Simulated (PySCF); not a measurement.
# Energy of Ge along an even scaling of the cell

System: Ge (I4₁/amd, 2 atoms in the cell).
Method: Kohn-Sham DFT of a periodic cell in Gaussian orbitals, PBEsol, DZVP-MOLOPT-SR/GTH-PBE, no spin polarisation (PySCF 2.14.0).

The 7 runs differ only in the geometry, by an even scaling of the cell at fixed fractional positions. The structure derives from a Materials Project entry.

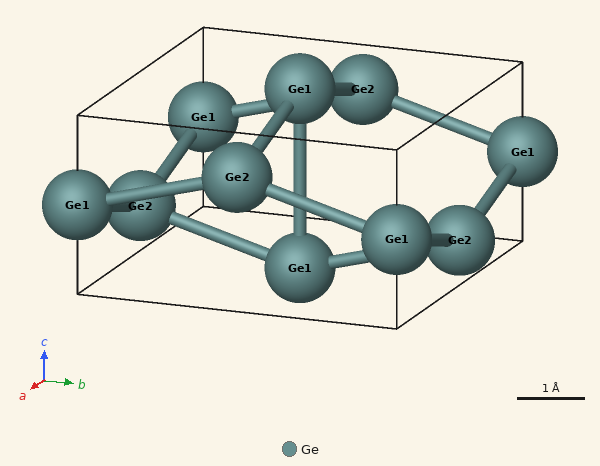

Figure 1. The structure of run 4 (ball-and-stick view of the cell 2 times as large as that of the calculation, set on its symmetry axes, seen slightly off an axis; atoms are numbered from 1 in the order of the input). An atom can appear more than once, as a periodic image.

**Input of run 4**
```python
import json
import numpy as np
from pyscf.pbc import gto, scf, dft, df

cell = gto.Cell()
cell.basis = 'DZVP-MOLOPT-SR-GTH-q4'
cell.pseudo = 'GTH-PBE-q4'
cell.fromfile('Ge.cif')
cell.ke_cutoff = 112  # hartree
cell.exp_to_discard = 0.02
cell.precision = 1e-08
cell.space_group_symmetry = True
cell.symmorphic = False
cell.max_memory = 5040  # MB
cell.verbose = 4
cell.build()

res = {}
kpts = cell.make_kpts([4, 4, 4], space_group_symmetry=True, time_reversal_symmetry=True)
cell.space_group_symmetry = False  # the mesh holds the operations; no search on the supercells of the integral code
mf = dft.KRKS(cell, kpts, xc='pbesol')
mf = mf.multigrid_numint()
mf = mf.smearing(sigma=0.00183747, method='fermi')  # hartree
mf.conv_tol = 1e-07
mf.max_cycle = 60

mf.kernel()
res.update(converged=bool(mf.converged), e_tot=mf.e_tot, nelec=cell.nelectron, nao=cell.nao, mesh=list(map(int, cell.mesh)), a=cell.lattice_vectors().tolist(), coords=cell.atom_coords().tolist(),
           mo_energy=[np.real(x).tolist() for x in mf.mo_energy], mo_occ=[np.real(x).tolist() for x in mf.mo_occ])
res.update(e_free=mf.e_free, e_zero=mf.e_zero)
res.update(kpts=kpts.kpts_scaled_ibz.tolist(), weights=kpts.weights_ibz.tolist())
res['parts'] = {k: float(np.real(v)) for k, v in mf.scf_summary.items() if np.isscalar(v)}
json.dump(res, open('results.json', 'w'))
if not mf.converged:
    raise SystemExit('SCF not converged')

print('levels (eV)')
for i, kp in enumerate(res['kpts'][:40]):
    print('k %7.4f %7.4f %7.4f  ' % tuple(kp), ' '.join('%.3f' % (x * 27.211386) for x in res['mo_energy'][i][:9]))

mf = mf.to_khf()  # unfold to the whole mesh
kpts = mf.kpts
# Mulliken populations
dm, s = np.asarray(mf.make_rdm1()), np.asarray(mf.get_ovlp())
sites = cell.aoslice_by_atom()[:, 2:]
tot = np.einsum('kij,kji->i', dm, s).real / len(kpts)
res['mulliken'] = [cell.atom_charge(i) - tot[a0:a1].sum() for i, (a0, a1) in enumerate(sites)]
print('Mulliken charges', np.round(res['mulliken'], 5))
res['done'] = True
json.dump(res, open('results.json', 'w'))
```

**File Ge.cif of run 4**
```
data_Ge
_cell_length_a 3.89984060
_cell_length_b 3.89984060
_cell_length_c 3.89984060
_cell_angle_alpha 97.37698365
_cell_angle_beta 97.37698365
_cell_angle_gamma 138.00520065
_space_group_name_H-M_alt 'P1'
_space_group_name_Hall 'P 1'
_space_group_IT_number 1
loop_
_space_group_symop_operation_xyz
'x,y,z'
loop_
_atom_site_label
_atom_site_type_symbol
_atom_site_symmetry_multiplicity
_atom_site_Wyckoff_symbol
_atom_site_fract_x
_atom_site_fract_y
_atom_site_fract_z
_atom_site_occupancy
Ge1 Ge 1 a 0.5000000000 0.5000000000 0.0000000000 1
Ge2 Ge 1 a 0.2500000000 0.7500000000 0.5000000000 1
```

Command:
```bash
OMP_NUM_THREADS=4 python -u run.py > log
```

Lattice vectors (Å) and fractional positions of run 4:
```
  -2.574490    2.574490    1.397413
   2.574490   -2.574490    1.397413
   2.574490    2.574490   -1.397413
Ge  0.500000  0.500000  0.000000
Ge  0.250000  0.750000  0.500000
```

Run 2 has the same physical settings and fractional positions; its lattice vectors (Å) are:
```
  -2.539695    2.539695    1.378526
   2.539695   -2.539695    1.378526
   2.539695    2.539695   -1.378526
```

**Results, with one run withheld**

| run | volume per atom (Å³) | free energy per atom, from the lowest run given (meV) |
| --- | --- | --- |
| 1 | 17.413 | 54.46 |
| 2 | 17.783 | ? |
| 3 | 18.154 | 19.23 |
| 4 | 18.524 | 8.80 |
| 5 | 18.895 | 2.53 |
| 6 | 19.265 | 0.00 |
| 7 | 19.636 | 0.84 |

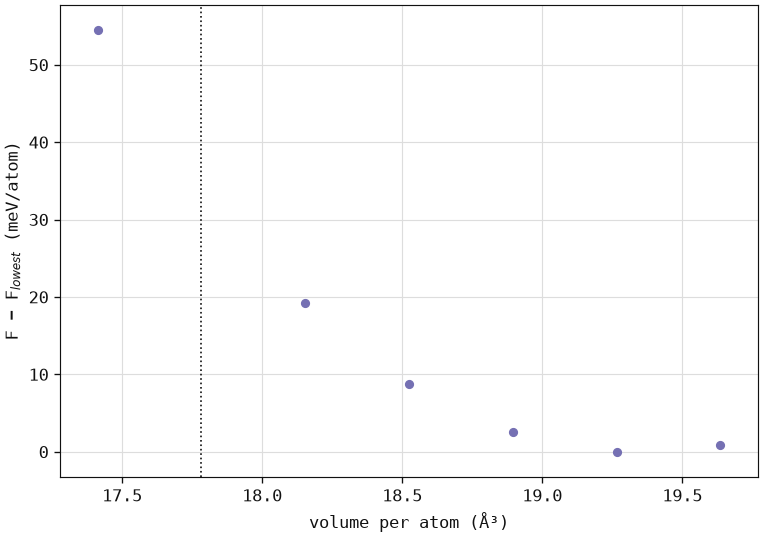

Figure 2. Free energy per atom of the runs given; the dotted line marks run 2.

Estimate the energy of run 2 from the others.

A cubic polynomial in V^(−2/3) (the Birch–Murnaghan form), fitted to the 6 runs given, misses them by at most 0.01 meV per atom. With x = V^(−2/3) − 0.14233 Å⁻², it reads F = 6.7374 + 3806.3 x + 5.3319e+05 x² + 8.3781e+05 x³ (meV per atom). At run 2 it gives 34.30 meV per atom, and the run itself gives 34.28. The fit has its minimum at 19.353 Å³ per atom, where V d²F/dV² gives 74.2 GPa. Cell shape and fractional positions are held, so this is the stiffness under even scaling; the relaxed bulk modulus wasn't computed.

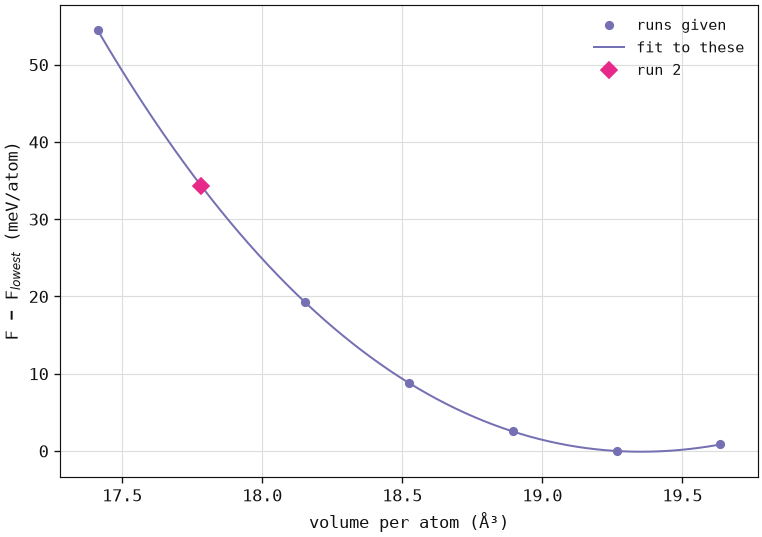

Figure 3. The fit and the withheld run.

**Output, shortened to warnings, some set-up lines, iterations and results (run 2)**
```
k-points in IBZ                         weights
[...]
cycle= 1 E= -7.82187863284584  delta_E= -0.28  |g|= 0.113  |ddm|= 8.95
cycle= 2 E= -7.82283736952171  delta_E= -0.000959  |g|= 0.0127  |ddm|= 0.754
cycle= 3 E= -7.82284541274606  delta_E= -8.04e-06  |g|= 9.36e-05  |ddm|= 0.0672
cycle= 4 E= -7.82284552174941  delta_E= -1.09e-07  |g|= 1.76e-05  |ddm|= 0.000736
cycle= 5 E= -7.82284550101085  delta_E= 2.07e-08  |g|= 3.59e-08  |ddm|= 0.00013
    sigma = 0.00183747  Optimized mu = 0.306241751447  entropy = 0.151333964461
nelec by numeric integration = 8.00000000011798
    Total E(T) = -7.82284550104242  Free energy = -7.8231235726621  E0 = -7.82298453685226
Extra cycle  E= -7.82284550104242  delta_E= -3.16e-11  |g|= 5.2e-09  |ddm|= 2.35e-07
converged SCF energy = -7.82284550104242
levels (eV)
k  0.0000  0.0000  0.0000   -5.133 4.561 6.005 6.005 12.833 16.464 16.464 17.033 17.292
k  0.5000 -0.0000  0.5000   0.337 1.855 5.879 6.354 7.025 10.857 12.250 14.397 19.244
k  0.5000  0.5000 -0.0000   -2.344 -2.344 9.035 9.035 10.475 10.475 16.438 16.438 21.031
k  0.5000  0.5000  0.5000   -0.526 -0.526 2.172 2.172 14.858 14.858 20.113 20.113 24.445
k  0.7500 -0.0000  0.2500   -3.600 3.758 6.138 9.085 10.057 11.176 13.965 14.330 16.735
k  0.7500  0.2500  0.0000   -4.439 1.053 6.773 8.141 12.635 13.789 16.519 16.789 17.031
k  0.7500  0.2500  0.5000   -1.702 -1.702 4.783 4.783 15.119 15.119 16.345 16.345 22.905
k  0.7500  0.2500  0.7500   -3.744 0.877 3.534 8.310 12.532 15.994 16.111 17.808 18.630
k  0.7500  0.5000  0.5000   -0.880 0.942 3.742 5.450 7.167 13.907 16.884 17.587 22.767
k  0.7500  0.5000  0.7500   -2.200 0.520 6.689 8.146 9.890 11.154 12.864 15.208 19.559
k  0.7500  0.7500  0.2500   -0.477 4.394 4.959 6.668 6.668 9.458 12.513 12.513 19.686
k  0.7500  0.7500  0.5000   0.129 2.984 3.768 6.321 9.198 9.802 13.420 13.634 18.707
k  0.7500  0.7500  0.7500   1.560 1.560 3.834 3.834 12.889 12.889 13.688 13.688 17.798
Mulliken charges [-0. -0.]
```

Notes: Points of doubt noted for this run: coarse mesh. The k-point mesh may be coarse for a cell of this size, so the results may not be converged.

Cost: 7 timed runs behind this (inputs of 2 atoms) took 60 to 82 s of wall time each (median 65 s), on 4 threads of Arm Neoverse V1. The hosts were shared with other jobs, which can slow a run.
